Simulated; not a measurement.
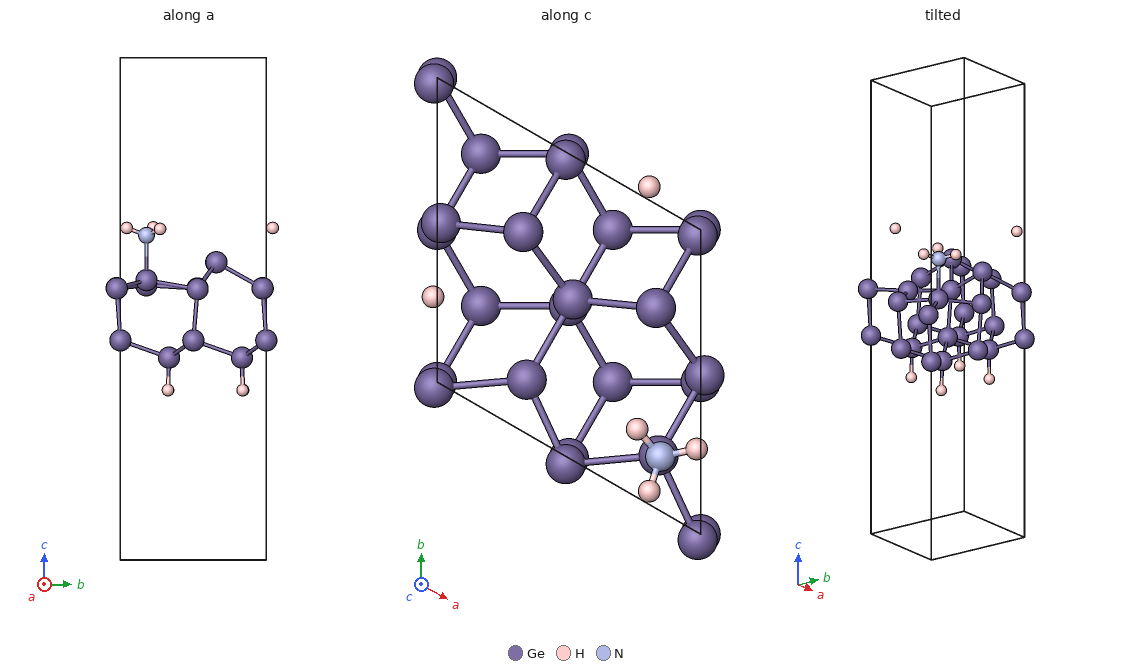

Structure drawing (ball-and-stick), viewed along the a axis, along the c axis and slightly off an axis. Lines trace the edges of the simulation cell. Cell: a = 8.060 Å, b = 8.060 Å, c = 24.036 Å, α = 90.00°, β = 90.00°, γ = 120.00°.

- The structure is one of Ge16H7N.
- Atoms per cell: 24 (16 Ge, 7 H, 1 N).

The model was built from a structure based on an entry of the Crystallography Open Database, from which, or from its relaxed cell, a slab was cut and an adsorbate added. Earlier steps of the study may have refined or changed the cell and positions. It went into a calculation with the program.

The PBE+D3(BJ) single point behind this (24 atoms in its input) took 13 s of wall time on 4 threads of Intel Xeon 6975P-C (Granite Rapids), with a peak memory of 3.4 GiB. The host was shared with other jobs. The program was a development build.
